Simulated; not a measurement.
# Single-point calculation of ZrO$_{2}$ (charge −0.2)

- system: ZrO$_{2}$ (Fm-3m, 3 atoms in the cell, total charge −0.2)
- method: DFT PBE, scalar-relativistic, plane waves, PAW, no spin polarisation

The structure derives from an entry of the Crystallography Open Database. Figures and captions count atoms from 1; the log counts them from 0 in places.

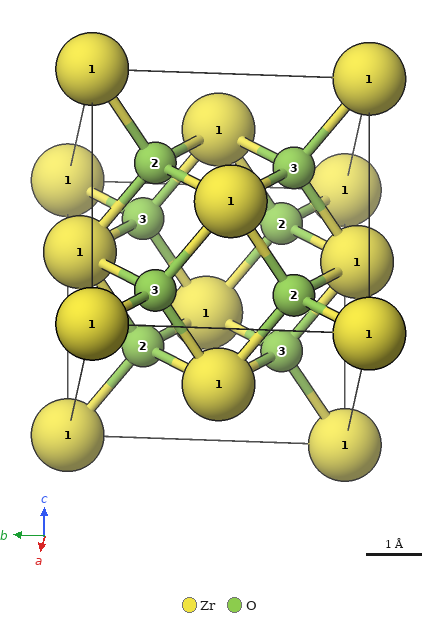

**Figure 1.** The structure as given in the input (ball-and-stick view of the cell 4 times as large as that of the calculation, set on its symmetry axes, seen at an oblique angle; atoms are numbered from 1 in the order of the input). Near neighbours in the crystal (not all of them lie inside the picture): Zr has 8 O at 2.20 Å; O has 4 Zr at 2.20 Å.

### The input
```yaml
crystal:
  lattice:
    - [0.0, 2.535, 2.535]
    - [2.535, 0.0, 2.535]
    - [2.535, 2.535, 0.0]
  atoms:
    - { symbol: Zr, position: [0.0, 0.0, 0.0] }
    - { symbol: O, position: [0.25, 0.25, 0.25] }
    - { symbol: O, position: [0.75, 0.75, 0.75] }
total_charge: -0.2
basis:
  ecutwfc: 500
  fft_grid_basis: typed
kpoints:
  mp_grid: { grid: [10, 10, 10] }
hamiltonian:
  xc: pbe
scf:
  occupations: { method: gaussian, width: 0.05 }
output:
  forces: true
  stress: true
  eigenvalues: true
  bader: true
  write_density: true
  volumetric_format: npy
```

Hardware: 2 threads of Intel Xeon @ 2.50GHz (Skylake/Cascade Lake), 32 GiB of memory available, shared host.

Launch command:
```bash
dft run input.yaml --threads 2 --pin off --max-ram 4096MiB --backend cpu --events-out ev --progress --plain --runs-dir out
```

### Output
```
Engine: dft, x86_64-unknown-linux-gnu
Pseudopotentials: kind: paw
Pseudopotential: Zr, paw, valence charge 12, recommended cutoff 420 eV (normal), Zr.paw
Pseudopotential: O, paw, valence charge 6, recommended cutoff 420 eV (normal), O.paw
Functional definition: PBE
  parameter kappa = 0.804
  parameter beta = 0.06672455060314922
  exchange = pbe_x(kappa = kappa, mu = beta*pi^2/3)
  correlation = pbe_c(beta = beta)
Crystal: 3 atoms, lattice volume = 32.581 Å³
Basis set: ecut = 500 eV, 869 PW (Γ), exchange–correlation on 54×54×54 points (8 copies of the dense FFT grid, shifted against one another)
Bands: 17, of which v1, the nominal top of the filled ones, is band 12 counted from 1 (11 counted from 0)
Symmetry: 48 space group operations
Space group: Fm-3m (ITA 225), of the structure as read, at distance tolerance 3.2e-5 Å
k-points: 47 of 1000
Non-local potential: Zr, projectors of the file, l = 0: 3, l = 1: 2, l = 2: 2, l = 3: 2
Non-local potential: O, projectors of the file, l = 0: 2, l = 1: 2, l = 2: 1
PAW form: soft (Blöchl's): semilocal exchange-correlation on the pseudo side does not see the compensation charge
PAW one-centre angular grid: Zr, 590 points (default); XC on 64 Gauss nodes
PAW one-centre angular grid: O, 110 points (default); XC on 64 Gauss nodes
Initial density: superposition of atomic densities (neutral atoms scaled as one to the charged cell's electrons: chi_scale 0, normalization atom), corrected by the library's trained network
Initial wavefunctions: pseudopotential atomic-orbital guess
Functional: x = pbe(κ = 0.804, μ = 0.2195149727645171), c = pbe(β = 0.06672455060314922)
SCF iter   1: F=—  HF=-5320.618517 eV  |F-HF|=—  |Δ(HF+E_count)|=         —  Δρ=2.11e-2  dr2=1.16e-1  ethr=1.77e-3  ⟨swp⟩=5.9  Hψ=3659  notcnv=0
preconditioner: auto → LDOS  [metal: Δε(μ)=0.041 eV  Ē_g=17.736 eV  σ=0.050 eV  W_gap=0.38  n_scr=14 (ndim 8)  ℏωp=30.7 eV  f_vac=0.025  D(μ)=1.73/eV (n_scr^D=14)  β→1.0]
SCF iter   2: F=—  HF=-5320.618899 eV  |F-HF|=—  |Δ(HF+E_count)|=   3.82e-4  Δρ=2.20e-2  dr2=1.01e-1  ethr=4.79e-4  ⟨swp⟩=2.0  Hψ=1766  notcnv=0  defer=18
SCF iter   3: F=—  HF=-5320.591609 eV  |F-HF|=—  |Δ(HF+E_count)|=   2.73e-2  Δρ=1.74e-3  dr2=1.00e-3  ethr=4.17e-4  ⟨swp⟩=2.0  Hψ=1333  notcnv=0  defer=18
SCF iter   4: F=—  HF=-5320.591574 eV  |F-HF|=—  |Δ(HF+E_count)|=   3.45e-5  Δρ=3.21e-4  dr2=2.13e-5  ethr=4.15e-6  ⟨swp⟩=2.2  Hψ=1130  notcnv=0  defer=18
SCF iter   5: F=—  HF=-5320.591613 eV  |F-HF|=—  |Δ(HF+E_count)|=   3.84e-5  Δρ=5.71e-5  dr2=6.15e-7  ethr=8.82e-8  ⟨swp⟩=2.2  Hψ=1168  notcnv=0  defer=18
SCF iter   6: F=-5320.591614 eV  HF=-5320.591614 eV  |F-HF|=2.06e-8  |Δ(HF+E_count)|=   1.48e-6  Δρ=7.56e-6  dr2=1.35e-8  ethr=4.13e-10  ⟨swp⟩=7.2  Hψ=3755  notcnv=0
SCF 1 converged in 6 iterations: F = -5320.591614 eV  dr2 = 1.35e-8
  greatest PAW one-centre occupation: 0.995 electrons in one spin orbital (limit 2), on the Zr atom at site 0 (counted from 0), in its partial waves of l = 0
```

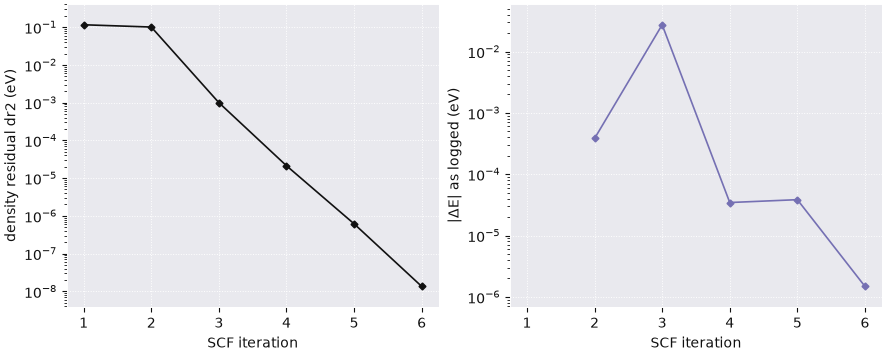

**Figure 2.** Convergence of the self-consistent field: density residual dr2 and size of the energy change against the SCF iteration. The residual falls at every step.

```
SCF converged after 6 iterations
Free energy (F): -5320.591614 eV
Harris-Foulkes:  -5320.591614 eV  (|F-HF|=2.06e-8)
Internal energy: -5320.589229 eV  (E = F + TS)
E sigma→0 (E₀):  -5320.590422 eV
Entropy (-TS):   -0.002385 eV (-0.795 meV/atom)
Fermi energy:    16.272224 eV
--- Per-component energies (eV) ---
  E_band       = -51.839166
  E_kinetic    = 693.989696
  E_local      = -1133.576826  (includes V_loc(G=0)·N_el)
  E_nonlocal   = 173.075310
  E_hartree    = 375.969399
  E_xc         = -314.431029
  E_vxc        = -386.145530  (∫ρ·V_xc dr)
  E_paw        = -3269.866653  (= ΣΔE_a)
  E_vpaw       = -151.123194  (= ΣTr[D̂ρ^β])
  E_aug_tail   = 0.002166  (compensation charges beyond the density's cutoff)
  E_ewald      = -1845.751294
  E_smearing   = -0.002385  (= −TS)
  E_closure    = 0.000000  (closes the sum)
  E_deformation_potential = -4.382173  (in the stress; not in F)
  Σ components = -5320.591614   (vs F -5320.591614, Δ=0.00e0)
--- Forces (eV/Å), atoms counted from 1 ---
  atom   1  Zr    -0.00000000     0.00000000     0.00000000
  atom   2  O     -0.00000000    -0.00000000     0.00000000
  atom   3  O      0.00000000     0.00000000     0.00000000
  max |Σ_I F_I| component: 4.63e-18 eV/Å
--- Stress (GPa, compression-positive) ---
        4.656289      -0.000000      -0.000000
       -0.000000       4.656289       0.000000
       -0.000000       0.000000       4.656289
  P = ⅓ Tr σ = 4.6563 GPa (46.563 kbar)
--- Band table (eV; the first three rows and the last of 47) ---
  k-point 0: bands = ["-35.4069", "-13.2602", "-13.2602", "-13.2602", "-5.9704", "-3.3640", "7.0151", "7.0151", "7.0151", "11.7516", "11.7516", "11.7516", "15.8072", "15.8072", "18.8556", "21.9794", "21.9794"]
  k-point 1: bands = ["-35.4020", "-13.3425", "-13.2676", "-13.2676", "-5.8186", "-3.4705", "7.1144", "7.1144", "7.2936", "11.5039", "11.5635", "11.5635", "16.0045", "16.0045", "19.1920", "21.5930", "21.8223"]
  k-point 2: bands = ["-35.3892", "-13.5459", "-13.2868", "-13.2868", "-5.4489", "-3.7025", "7.3779", "7.3779", "8.0080", "10.9455", "11.1701", "11.1701", "16.3787", "16.3787", "19.4883", "21.2686", "21.4730"]
  k-point 46: bands = ["-35.3381", "-13.8740", "-13.6811", "-13.4546", "-4.2879", "-4.0205", "7.1233", "7.9836", "9.6571", "10.1706", "10.9204", "12.1066", "16.7621", "17.1334", "18.6745", "19.0708", "19.9755"]
--- Bader charges: 3 sites ---
  site symbol  charge [e]  shift [e]
     0     Zr      2.4840     0.0006
     1      O     -1.3420     0.0003
     2      O     -1.3420     0.0003
  estimated error of the sums over rays = 6.1e-4 e
```

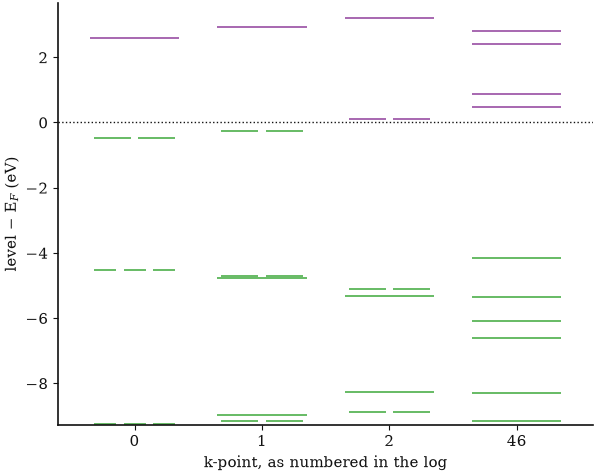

**Figure 3.** Kohn–Sham levels near the Fermi level (dotted) at the few k-points that the log prints; levels within 0.02 eV of each other stand side by side. The system is metallic on the full mesh.

### Summary

- outcome: converged
- space group (tolerance 0.01 Å): Fm-3m (225)
- electrons treated: 24.200
- free energy: −5320.5916 eV
- Fermi energy: 16.272 eV
- gap on the k-point mesh: none (metallic)
- pressure: 4.66 GPa
- largest force (length of the vector): under 0.001 eV/Å
- wall time: 16 s (CPU time 32 s)
- peak memory: 0.39 GiB
